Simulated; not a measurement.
System: TiTe₂ (space group P-3m1).

Computed with an electronic-structure code: third-order Birch-Murnaghan fit to density functional energies at scaled volumes of the given relaxed cell, shape and atoms relaxed at each volume (as far as symmetry leaves them free); energies count from the fitted minimum; plane waves with PAW datasets, Γ-centred k mesh. All runs: no spin polarisation.

- wave cutoff: 420 eV
- k mesh: 12×12×8
- occupations: Gaussian
- smearing width: 0.1 eV

Describe the result: the energy above the minimum against volume, with one curve for each functional. The cases: PBEsol; PBE.

The fitted equilibrium volumes, smallest first, are PBEsol 25.41, PBE 28.38 Å³/atom. The fitted bulk moduli, smallest first, are PBE 9.6, PBEsol 34.9 GPa.

PBEsol:
| volume (Å³/atom) | energy above the minimum (meV/atom) |
| --- | --- |
| 23.890 | 12.4 |
| 24.653 | 2.8 |
| 25.415 | 0.0 |
| 26.178 | 2.3 |
| 26.940 | 8.0 |

PBE:
| volume (Å³/atom) | energy above the minimum (meV/atom) |
| --- | --- |
| 26.591 | 5.6 |
| 27.439 | 1.2 |
| 28.288 | 0.1 |
| 29.136 | 0.4 |
| 29.985 | 1.5 |

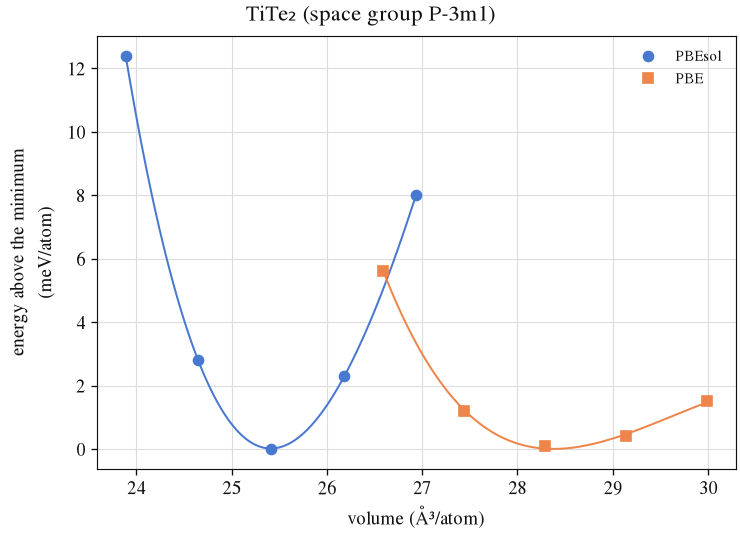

Limits of the calculation: pressure derivative unusual; weakly bound, no dispersion correction (PBE).

Wall times with 3 atoms in the input, where recorded: PBEsol fixed-volume relaxation (4 runs), 63 to 72 s each; PBE fixed-volume relaxation (4 runs), 81 s to 1.7 min each; PBEsol cell relaxation, 97 s; PBE cell relaxation, 2.1 min. They ran on one thread of Arm Neoverse V1 or Intel Xeon Platinum 8375C (Ice Lake). Each time covers all that its run computed. The hosts were shared, and the program was a development build.
